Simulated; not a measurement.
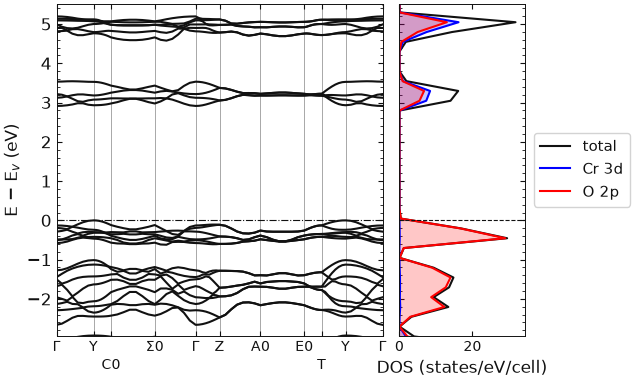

Write a caption that states what the plot shows.

Band structure and density of states of Na₂CrO₄, space group Cmcm, 14 atoms in the cell, a database entry, rescaled. Computed with an electronic-structure code: DFT with PBE, PAW plane waves, no spin polarisation, 5×5×4 k mesh, 420 eV cutoff, Methfessel-Paxton smearing of 0.079 eV. Energies are counted from the top of the valence band. The path runs straight from each named point to the next. The partial curves are projected on Löwdin-orthogonalised atomic shells.

The material is gapped. The gap along this path is 2.91 eV, from the valence-band top at Y to the conduction-band bottom at Γ; the smallest direct gap, at Y, is only slightly larger at 2.93 eV. The top valence level at Y is a single band, not degenerate (spin aside). The top valence band spans 0.3 eV and the lowest conduction band 0.3 eV. The direct gaps are 2.93 eV at Y, 3.44 eV at A0 and 3.10 eV at C0.

The atoms aren't at rest in this cell (largest force 1.0 eV/Å), so the relaxed material can differ. The cell is at 6 GPa in this functional.

The run behind this (14 atoms in its input) took 47 s of wall time on one thread of Arm Neoverse V1. Launch command: `dft run input.yaml --threads 1 --pin off --max-ram 2560MiB --backend cpu --events-out ev --progress --plain --runs-dir out`. The host was shared, and the program was a development build.
